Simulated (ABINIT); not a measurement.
**Run report: KZnF₃, geometry relaxation (part 3 of 3)**

The same run, continued: KZnF₃ (5 atoms in the cell); Kohn-Sham DFT of a periodic cell, PBE, SPMS NC PBE v1.0, no spin polarisation (ABINIT 10.8.3); cutoff 1088.46 eV, 5×5×5 k-mesh, fermi-dirac of 0.05 eV. The structure derives from an entry of the Crystallography Open Database.

Geometry of the input (Å; fractional positions):
```
4.0500  0.0000  0.0000
0.0000  4.0500  0.0000
0.0000  0.0000  4.0500
Zn 0.5000  0.5000  0.5000
K  0.0000  0.0000  0.0000
F  0.5000  0.0000  0.5000
F  0.0000  0.5000  0.5000
F  0.5000  0.5000  0.0000
```

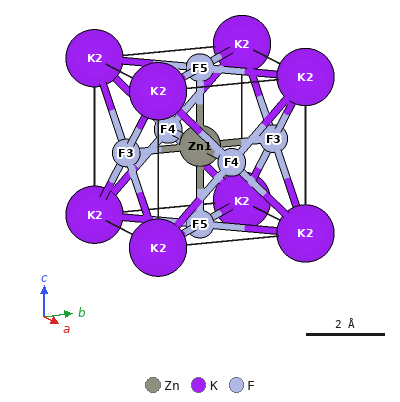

*The geometry at step 2 of the log (ball-and-stick view of the cell of the calculation, seen slightly off an axis; atoms are numbered from 1 in the order of the input).*

### What the program printed, continued
```
--- !ResultsGS
iteration_state: {dtset: 1, itime: 4, icycle: 1, }
comment   : Summary of ground state results
lattice_vectors:
- [  7.7894571,   0.0000000,   0.0000000, ]
- [  0.0000000,   7.7894571,   0.0000000, ]
- [  0.0000000,   0.0000000,   7.7894571, ]
lattice_lengths: [   7.78946,    7.78946,    7.78946, ]
lattice_angles: [ 90.000,  90.000,  90.000, ] # degrees, (23, 13, 12)
lattice_volume:   4.7263032E+02
convergence: {deltae:  1.597E-11, res2:  1.773E-14, residm:  6.505E-06, diffor: null, }
etotal    :  -3.01199241E+02
entropy   :   0.00000000E+00
fermie    :   1.00474993E-01
cartesian_stress_tensor: # hartree/bohr^3
- [ -4.04463422E-07,   0.00000000E+00,   0.00000000E+00, ]
- [  0.00000000E+00,  -4.04463422E-07,   0.00000000E+00, ]
- [  0.00000000E+00,   0.00000000E+00,  -4.04463422E-07, ]
pressure_GPa:   1.1900E-02
xred      :
- [  5.0000E-01,   5.0000E-01,   5.0000E-01, Zn]
- [  0.0000E+00,   0.0000E+00,   0.0000E+00,  K]
- [  5.0000E-01,   0.0000E+00,   5.0000E-01,  F]
- [  0.0000E+00,   5.0000E-01,   5.0000E-01,  F]
- [  5.0000E-01,   5.0000E-01,   0.0000E+00,  F]
cartesian_forces: # hartree/bohr
- [ -0.00000000E+00,  -0.00000000E+00,  -0.00000000E+00, ]
- [ -0.00000000E+00,  -0.00000000E+00,  -0.00000000E+00, ]
- [ -0.00000000E+00,  -0.00000000E+00,  -0.00000000E+00, ]
- [ -0.00000000E+00,  -0.00000000E+00,  -0.00000000E+00, ]
- [ -0.00000000E+00,  -0.00000000E+00,  -0.00000000E+00, ]
force_length_stats: {min:   0.00000000E+00, max:   0.00000000E+00, mean:   0.00000000E+00, }
...

 Integrated electronic density in atomic spheres:
 ------------------------------------------------
 Atom  Sphere_radius  Integrated_density
    1        2.00000         18.04177204
    2        2.00000          6.91741369
    3        2.00000          7.04490602
    4        2.00000          7.04490602
    5        2.00000          7.04490602

---OUTPUT-----------------------------------------------------------------------

 Cartesian coordinates (xcart) [bohr]
  3.89472857146313E+00  3.89472857146313E+00  3.89472857146313E+00
  0.00000000000000E+00  0.00000000000000E+00  0.00000000000000E+00
  3.89472857146313E+00  0.00000000000000E+00  3.89472857146313E+00
  0.00000000000000E+00  3.89472857146313E+00  3.89472857146313E+00
  3.89472857146313E+00  3.89472857146313E+00  0.00000000000000E+00
 Reduced coordinates (xred)
  5.00000000000000E-01  5.00000000000000E-01  5.00000000000000E-01
  0.00000000000000E+00  0.00000000000000E+00  0.00000000000000E+00
  5.00000000000000E-01  0.00000000000000E+00  5.00000000000000E-01
  0.00000000000000E+00  5.00000000000000E-01  5.00000000000000E-01
  5.00000000000000E-01  5.00000000000000E-01  0.00000000000000E+00
 Cartesian forces (fcart) [Ha/bohr]; max,rms= 0.00000E+00 0.00000E+00 (free atoms)
 -0.00000000000000E+00 -0.00000000000000E+00 -0.00000000000000E+00
 -0.00000000000000E+00 -0.00000000000000E+00 -0.00000000000000E+00
 -0.00000000000000E+00 -0.00000000000000E+00 -0.00000000000000E+00
 -0.00000000000000E+00 -0.00000000000000E+00 -0.00000000000000E+00
 -0.00000000000000E+00 -0.00000000000000E+00 -0.00000000000000E+00
 Gradient of E wrt nuclear positions in reduced coordinates (gred)
  0.00000000000000E+00  0.00000000000000E+00  0.00000000000000E+00
  0.00000000000000E+00  0.00000000000000E+00  0.00000000000000E+00
  0.00000000000000E+00  0.00000000000000E+00  0.00000000000000E+00
  0.00000000000000E+00  0.00000000000000E+00  0.00000000000000E+00
  0.00000000000000E+00  0.00000000000000E+00  0.00000000000000E+00
 Scale of Primitive Cell (acell) [bohr]
  7.78945714292626E+00  7.78945714292626E+00  7.78945714292626E+00
 Real space primitive translations (rprimd) [bohr]
  7.78945714292626E+00  0.00000000000000E+00  0.00000000000000E+00
  0.00000000000000E+00  7.78945714292626E+00  0.00000000000000E+00
  0.00000000000000E+00  0.00000000000000E+00  7.78945714292626E+00
 Unitary Cell Volume (ucvol) [Bohr^3]=  4.72630317507989E+02
 Angles (23,13,12)= [degrees]
  9.00000000000000E+01  9.00000000000000E+01  9.00000000000000E+01
 Lengths [Bohr]
  7.78945714292626E+00  7.78945714292626E+00  7.78945714292626E+00
 Stress tensor in cartesian coordinates (strten) [Ha/bohr^3]
 -4.04463422302992E-07  0.00000000000000E+00  0.00000000000000E+00
  0.00000000000000E+00 -4.04463422302992E-07  0.00000000000000E+00
  0.00000000000000E+00  0.00000000000000E+00 -4.04463422316870E-07
 Total energy (etotal) [Ha]= -3.01199240543618E+02

 Difference of energy with previous step (new-old):
           Absolute (Ha)=-5.04040E-06
           Relative     =-1.67344E-08

--- Iteration: ( 5/50) Internal Cycle: (1/1)
--------------------------------------------------------------------------------

---SELF-CONSISTENT-FIELD CONVERGENCE--------------------------------------------

--- !BeginCycle
iteration_state: {dtset: 1, itime: 5, icycle: 1, }
solver: {iscf: 7, nstep: 80, nline: 4, wfoptalg: 0, }
tolerances: {tolvrs: 1.00E-12, }
...

     iter   Etot(hartree)      deltaE(h)  residm     vres2
 ETOT  1  -301.19923811029    -3.012E+02 8.196E-06 2.542E-02
 ETOT  2  -301.19923978140    -1.671E-06 6.417E-06 2.316E-03
 ETOT  3  -301.19924031283    -5.314E-07 1.925E-06 1.566E-03
 ETOT  4  -301.19924053206    -2.192E-07 5.950E-06 2.028E-04
 ETOT  5  -301.19924055753    -2.547E-08 1.524E-06 7.638E-06
 ETOT  6  -301.19924055926    -1.730E-09 5.135E-06 4.871E-08
 ETOT  7  -301.19924055926    -5.969E-12 1.244E-06 1.694E-09
 ETOT  8  -301.19924055927    -1.103E-11 4.328E-06 1.286E-10
 ETOT  9  -301.19924055930    -2.638E-11 1.010E-06 3.816E-12
 ETOT 10  -301.19924055928     2.461E-11 3.546E-06 1.249E-13

 At SCF step   10       vres2   =  1.25E-13 < tolvrs=  1.00E-12 =>converged.

 Cartesian components of stress tensor (hartree/bohr^3)
  sigma(1 1)= -6.47145226E-10  sigma(3 2)=  0.00000000E+00
  sigma(2 2)= -6.47145226E-10  sigma(3 1)=  0.00000000E+00
  sigma(3 3)= -6.47145226E-10  sigma(2 1)=  0.00000000E+00

--- !ResultsGS
iteration_state: {dtset: 1, itime: 5, icycle: 1, }
comment   : Summary of ground state results
lattice_vectors:
- [  7.7898924,   0.0000000,   0.0000000, ]
- [  0.0000000,   7.7898924,   0.0000000, ]
- [  0.0000000,   0.0000000,   7.7898924, ]
lattice_lengths: [   7.78989,    7.78989,    7.78989, ]
lattice_angles: [ 90.000,  90.000,  90.000, ] # degrees, (23, 13, 12)
lattice_volume:   4.7270955E+02
convergence: {deltae:  2.461E-11, res2:  1.249E-13, residm:  3.546E-06, diffor: null, }
etotal    :  -3.01199241E+02
entropy   :   0.00000000E+00
fermie    :   1.00390769E-01
cartesian_stress_tensor: # hartree/bohr^3
- [ -6.47145226E-10,   0.00000000E+00,   0.00000000E+00, ]
- [  0.00000000E+00,  -6.47145226E-10,   0.00000000E+00, ]
- [  0.00000000E+00,   0.00000000E+00,  -6.47145226E-10, ]
pressure_GPa:   1.9040E-05
xred      :
- [  5.0000E-01,   5.0000E-01,   5.0000E-01, Zn]
- [  0.0000E+00,   0.0000E+00,   0.0000E+00,  K]
- [  5.0000E-01,   0.0000E+00,   5.0000E-01,  F]
- [  0.0000E+00,   5.0000E-01,   5.0000E-01,  F]
- [  5.0000E-01,   5.0000E-01,   0.0000E+00,  F]
cartesian_forces: # hartree/bohr
- [ -0.00000000E+00,  -0.00000000E+00,  -0.00000000E+00, ]
- [ -0.00000000E+00,  -0.00000000E+00,  -0.00000000E+00, ]
- [ -0.00000000E+00,  -0.00000000E+00,  -0.00000000E+00, ]
- [ -0.00000000E+00,  -0.00000000E+00,  -0.00000000E+00, ]
- [ -0.00000000E+00,  -0.00000000E+00,  -0.00000000E+00, ]
force_length_stats: {min:   0.00000000E+00, max:   0.00000000E+00, mean:   0.00000000E+00, }
...

 Integrated electronic density in atomic spheres:
 ------------------------------------------------
 Atom  Sphere_radius  Integrated_density
    1        2.00000         18.04186802
    2        2.00000          6.91766554
    3        2.00000          7.04500868
    4        2.00000          7.04500868
    5        2.00000          7.04500868

---OUTPUT-----------------------------------------------------------------------

 Cartesian coordinates (xcart) [bohr]
  3.89494619122463E+00  3.89494619122463E+00  3.89494619122463E+00
  0.00000000000000E+00  0.00000000000000E+00  0.00000000000000E+00
  3.89494619122463E+00  0.00000000000000E+00  3.89494619122463E+00
  0.00000000000000E+00  3.89494619122463E+00  3.89494619122463E+00
  3.89494619122463E+00  3.89494619122463E+00  0.00000000000000E+00
 Reduced coordinates (xred)
  5.00000000000000E-01  5.00000000000000E-01  5.00000000000000E-01
  0.00000000000000E+00  0.00000000000000E+00  0.00000000000000E+00
  5.00000000000000E-01  0.00000000000000E+00  5.00000000000000E-01
  0.00000000000000E+00  5.00000000000000E-01  5.00000000000000E-01
  5.00000000000000E-01  5.00000000000000E-01  0.00000000000000E+00
 Cartesian forces (fcart) [Ha/bohr]; max,rms= 0.00000E+00 0.00000E+00 (free atoms)
 -0.00000000000000E+00 -0.00000000000000E+00 -0.00000000000000E+00
 -0.00000000000000E+00 -0.00000000000000E+00 -0.00000000000000E+00
 -0.00000000000000E+00 -0.00000000000000E+00 -0.00000000000000E+00
 -0.00000000000000E+00 -0.00000000000000E+00 -0.00000000000000E+00
 -0.00000000000000E+00 -0.00000000000000E+00 -0.00000000000000E+00
 Gradient of E wrt nuclear positions in reduced coordinates (gred)
  0.00000000000000E+00  0.00000000000000E+00  0.00000000000000E+00
  0.00000000000000E+00  0.00000000000000E+00  0.00000000000000E+00
  0.00000000000000E+00  0.00000000000000E+00  0.00000000000000E+00
  0.00000000000000E+00  0.00000000000000E+00  0.00000000000000E+00
  0.00000000000000E+00  0.00000000000000E+00  0.00000000000000E+00
 Scale of Primitive Cell (acell) [bohr]
  7.78989238244927E+00  7.78989238244927E+00  7.78989238244927E+00
 Real space primitive translations (rprimd) [bohr]
  7.78989238244927E+00  0.00000000000000E+00  0.00000000000000E+00
  0.00000000000000E+00  7.78989238244927E+00  0.00000000000000E+00
  0.00000000000000E+00  0.00000000000000E+00  7.78989238244927E+00
 Unitary Cell Volume (ucvol) [Bohr^3]=  4.72709547248028E+02
 Angles (23,13,12)= [degrees]
  9.00000000000000E+01  9.00000000000000E+01  9.00000000000000E+01
 Lengths [Bohr]
  7.78989238244927E+00  7.78989238244927E+00  7.78989238244927E+00
 Stress tensor in cartesian coordinates (strten) [Ha/bohr^3]
 -6.47145226295720E-10  0.00000000000000E+00  0.00000000000000E+00
  0.00000000000000E+00 -6.47145226295720E-10  0.00000000000000E+00
  0.00000000000000E+00  0.00000000000000E+00 -6.47145226295720E-10
 Total energy (etotal) [Ha]= -3.01199240559276E+02

 Difference of energy with previous step (new-old):
           Absolute (Ha)=-1.56576E-08
           Relative     =-5.19841E-11

 At Broyd/MD step   5, gradients are converged :
  max grad (force/stress) = 6.4715E-08 < tolmxf= 2.0000E-05 ha/bohr (free atoms)

================================================================================

 ----iterations are completed or convergence reached----

 Mean square residual over all n,k,spin=   12.065E-09; max=  35.457E-07
 reduced coordinates (array xred) for    5 atoms
       0.500000000000      0.500000000000      0.500000000000
       0.000000000000      0.000000000000      0.000000000000
       0.500000000000      0.000000000000      0.500000000000
       0.000000000000      0.500000000000      0.500000000000
       0.500000000000      0.500000000000      0.000000000000
 rms dE/dt=  0.0000E+00; max dE/dt=  0.0000E+00; dE/dt below (all hartree)
    1       0.000000000000      0.000000000000      0.000000000000
    2       0.000000000000      0.000000000000      0.000000000000
    3       0.000000000000      0.000000000000      0.000000000000
    4       0.000000000000      0.000000000000      0.000000000000
    5       0.000000000000      0.000000000000      0.000000000000

 cartesian coordinates (angstrom) at end:
    1      2.06111676069123     2.06111676069123     2.06111676069123
    2      0.00000000000000     0.00000000000000     0.00000000000000
    3      2.06111676069123     0.00000000000000     2.06111676069123
    4      0.00000000000000     2.06111676069123     2.06111676069123
    5      2.06111676069123     2.06111676069123     0.00000000000000

 cartesian forces (hartree/bohr) at end:
    1     -0.00000000000000    -0.00000000000000    -0.00000000000000
    2     -0.00000000000000    -0.00000000000000    -0.00000000000000
    3     -0.00000000000000    -0.00000000000000    -0.00000000000000
    4     -0.00000000000000    -0.00000000000000    -0.00000000000000
    5     -0.00000000000000    -0.00000000000000    -0.00000000000000
 frms,max,avg= 0.0000000E+00 0.0000000E+00   0.000E+00  0.000E+00  0.000E+00 h/b

 cartesian forces (eV/Angstrom) at end:
    1     -0.00000000000000    -0.00000000000000    -0.00000000000000
    2     -0.00000000000000    -0.00000000000000    -0.00000000000000
    3     -0.00000000000000    -0.00000000000000    -0.00000000000000
    4     -0.00000000000000    -0.00000000000000    -0.00000000000000
    5     -0.00000000000000    -0.00000000000000    -0.00000000000000
 frms,max,avg= 0.0000000E+00 0.0000000E+00   0.000E+00  0.000E+00  0.000E+00 e/A
 length scales=  7.789892382449  7.789892382449  7.789892382449 bohr
              =  4.122233521382  4.122233521382  4.122233521382 angstroms
 Fermi (or HOMO) energy (hartree) =   0.10039   Average Vxc (hartree)=  -0.36073
 Eigenvalues (hartree) for nkpt=  10  k points:
 kpt#   1, nband= 30, wtk=  0.00800, kpt=  0.0000  0.0000  0.0000 (reduced coord)
  -4.49587   -2.81108   -2.81108   -2.81108   -0.97883   -0.76559   -0.74513   -0.74513
  -0.37167   -0.37167   -0.37167   -0.12696   -0.12696   -0.12696   -0.12299   -0.12299
  -0.12299   -0.11190   -0.11190   -0.05350   -0.05350   -0.05350   -0.04751   -0.04751
  -0.04751    0.14607    0.33844    0.33844    0.35212    0.41923
      occupation numbers for kpt#   1
   2.00000    2.00000    2.00000    2.00000    2.00000    2.00000    2.00000    2.00000
   2.00000    2.00000    2.00000    2.00000    2.00000    2.00000    2.00000    2.00000
   2.00000    2.00000    2.00000    2.00000    2.00000    2.00000    2.00000    2.00000
   2.00000    0.00000    0.00000    0.00000    0.00000    0.00000
 prteigrs : prtvol=0 or 1, do not print more k-points.

--- !EnergyTerms
iteration_state     : {dtset: 1, itime: 5, icycle: 1, }
comment             : Components of total free energy in Hartree
kinetic             :  1.37053721762722E+02
hartree             :  1.13708038949904E+02
xc                  : -4.33805933518871E+01
Ewald energy        : -1.63195924079747E+02
psp_core            :  8.00623398846440E+00
local_psp           : -2.81701547464596E+02
non_local_psp       : -7.16891703641362E+01
internal            : -3.01199240559276E+02
'-kT*entropy'       : -8.14082262138917E-15
total_energy        : -3.01199240559276E+02
total_energy_eV     : -8.19604887185461E+03
band_energy         : -3.71650362434637E+01
...

 Cartesian components of stress tensor (hartree/bohr^3)
  sigma(1 1)= -6.47145226E-10  sigma(3 2)=  0.00000000E+00
  sigma(2 2)= -6.47145226E-10  sigma(3 1)=  0.00000000E+00
  sigma(3 3)= -6.47145226E-10  sigma(2 1)=  0.00000000E+00

-Cartesian components of stress tensor (GPa)         [Pressure=  1.9040E-05 GPa]
- sigma(1 1)= -1.90396699E-05  sigma(3 2)=  0.00000000E+00
- sigma(2 2)= -1.90396699E-05  sigma(3 1)=  0.00000000E+00
- sigma(3 3)= -1.90396699E-05  sigma(2 1)=  0.00000000E+00

== END DATASET(S) ==============================================================
================================================================================

 -outvars: echo values of variables after computation  --------
            acell      7.7898923824E+00  7.7898923824E+00  7.7898923824E+00 Bohr
           etotal     -3.0119924056E+02
            fcart     -0.0000000000E+00 -0.0000000000E+00 -0.0000000000E+00
                      -0.0000000000E+00 -0.0000000000E+00 -0.0000000000E+00
                      -0.0000000000E+00 -0.0000000000E+00 -0.0000000000E+00
                      -0.0000000000E+00 -0.0000000000E+00 -0.0000000000E+00
                      -0.0000000000E+00 -0.0000000000E+00 -0.0000000000E+00
           strten     -6.4714522630E-10 -6.4714522630E-10 -6.4714522630E-10
                       0.0000000000E+00  0.0000000000E+00  0.0000000000E+00
           xangst      2.0611167607E+00  2.0611167607E+00  2.0611167607E+00
                       0.0000000000E+00  0.0000000000E+00  0.0000000000E+00
                       2.0611167607E+00  0.0000000000E+00  2.0611167607E+00
                       0.0000000000E+00  2.0611167607E+00  2.0611167607E+00
                       2.0611167607E+00  2.0611167607E+00  0.0000000000E+00
             xred      5.0000000000E-01  5.0000000000E-01  5.0000000000E-01
                       0.0000000000E+00  0.0000000000E+00  0.0000000000E+00
                       5.0000000000E-01  0.0000000000E+00  5.0000000000E-01
                       0.0000000000E+00  5.0000000000E-01  5.0000000000E-01
                       5.0000000000E-01  5.0000000000E-01  0.0000000000E+00
 Calculation completed.
```

### Trajectory as extended XYZ (Å, eV, eV/Å), 5 frames, from step=0 to step=4
```
5
Lattice="4.0500 0.0000 0.0000 0.0000 4.0500 0.0000 0.0000 0.0000 4.0500" Properties=species:S:1:pos:R:3:forces:R:3 step=0 energy=-8196.00340
Zn    2.0250    2.0250    2.0250    0.0000   0.0000   0.0000
K     0.0000    0.0000    0.0000    0.0000   0.0000   0.0000
F     2.0250    0.0000    2.0250    0.0000   0.0000   0.0000
F     0.0000    2.0250    2.0250    0.0000   0.0000   0.0000
F     2.0250    2.0250    0.0000    0.0000   0.0000   0.0000
5
Lattice="4.0675 0.0000 0.0000 0.0000 4.0675 0.0000 0.0000 0.0000 4.0675" Properties=species:S:1:pos:R:3:forces:R:3 step=1 energy=-8196.02316
Zn    2.0337    2.0337    2.0337    0.0000   0.0000   0.0000
K     0.0000    0.0000    0.0000    0.0000   0.0000   0.0000
F     2.0337    0.0000    2.0337    0.0000   0.0000   0.0000
F     0.0000    2.0337    2.0337    0.0000   0.0000   0.0000
F     2.0337    2.0337    0.0000    0.0000   0.0000   0.0000
5
Lattice="4.1181 0.0000 0.0000 0.0000 4.1181 0.0000 0.0000 0.0000 4.1181" Properties=species:S:1:pos:R:3:forces:R:3 step=2 energy=-8196.04873
Zn    2.0591    2.0591    2.0591    0.0000   0.0000   0.0000
K     0.0000    0.0000    0.0000    0.0000   0.0000   0.0000
F     2.0591    0.0000    2.0591    0.0000   0.0000   0.0000
F     0.0000    2.0591    2.0591    0.0000   0.0000   0.0000
F     2.0591    2.0591    0.0000    0.0000   0.0000   0.0000
5
Lattice="4.1220 0.0000 0.0000 0.0000 4.1220 0.0000 0.0000 0.0000 4.1220" Properties=species:S:1:pos:R:3:forces:R:3 step=3 energy=-8196.04887
Zn    2.0610    2.0610    2.0610    0.0000   0.0000   0.0000
K     0.0000    0.0000    0.0000    0.0000   0.0000   0.0000
F     2.0610    0.0000    2.0610    0.0000   0.0000   0.0000
F     0.0000    2.0610    2.0610    0.0000   0.0000   0.0000
F     2.0610    2.0610    0.0000    0.0000   0.0000   0.0000
5
Lattice="4.1222 0.0000 0.0000 0.0000 4.1222 0.0000 0.0000 0.0000 4.1222" Properties=species:S:1:pos:R:3:forces:R:3 step=4 energy=-8196.04887
Zn    2.0611    2.0611    2.0611    0.0000   0.0000   0.0000
K     0.0000    0.0000    0.0000    0.0000   0.0000   0.0000
F     2.0611    0.0000    2.0611    0.0000   0.0000   0.0000
F     0.0000    2.0611    2.0611    0.0000   0.0000   0.0000
F     2.0611    2.0611    0.0000    0.0000   0.0000   0.0000
```

### Key numbers

| quantity | value |
| --- | --- |
| outcome | converged |
| space group (tolerance 0.01 Å) | Pm-3m (221) |
| electrons treated | 50 |
| free energy | −8196.0489 eV |
| Fermi energy | 2.732 eV |
| gap on the k-point mesh | 4.06 eV |
| pressure | 0.00 GPa |
| final volume | 70.05 Å³ |
| largest force (length of the vector) at the end | under 0.001 eV/Å |
| final cell | a = 4.122 Å, b = 4.122 Å, c = 4.122 Å, α = 90.00°, β = 90.00°, γ = 90.00° |
| hardware | 1 thread of AMD EPYC (Zen 5), 32 GiB of memory available, shared host |
| wall time | 3.5 min |
| peak memory | 0.12 GiB |
